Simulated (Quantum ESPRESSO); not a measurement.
System: CoSi.

```
CELL_PARAMETERS angstrom
-2.78133 0.00000 0.00000
0.00000 2.78133 2.78133
0.00000 2.78133 -2.78133
ATOMIC_POSITIONS crystal
Co 0.99637 0.75501 0.74202
Co 0.00363 0.24499 0.25798
Si 0.49959 0.25189 0.74144
Si 0.50041 0.74811 0.25856
```

Space group P-1; a cell that goes back to a database of computed crystals (as listed there, or changed since), not necessarily the ambient phase; not relaxed (largest force 0.5 eV/Å); spin-polarised.

All numbers below come from Kohn-Sham DFT of a periodic cell, PBE, SSSP 1.3 efficiency PBE in Quantum ESPRESSO 7.5.

Question: Predict the valence pseudo-density and spin density between the atoms.

Answer: Co–Si (2.39 Å): ρ is about 0.42 e/Å³ halfway.
The largest spin moments sit on Co: +0.6 μB (×2) in one cell of 4 atoms: parallel main moments (a ferromagnetic arrangement) in this solution. The cell of the calculation (4 atoms) carries 1.1 μB of net spin moment.

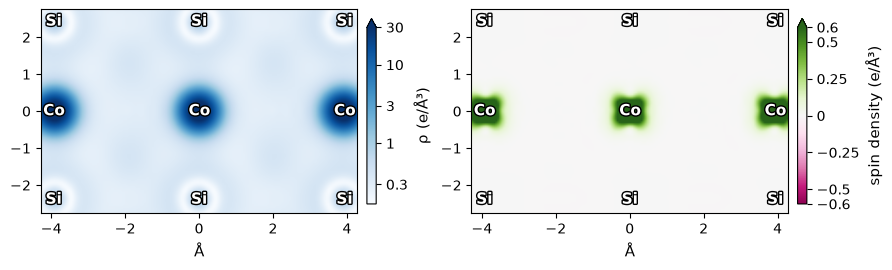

Computed valence pseudo-density and spin density on the (110) plane of the conventional cell, in this order. 

In a pseudopotential calculation such maps are meaningful between the atoms, not at the nuclei.

Cost: the PBE single point behind this (4 atoms in its input) took 6.6 min on one thread of Intel Xeon 6975P-C (Granite Rapids). The host was shared with other jobs.
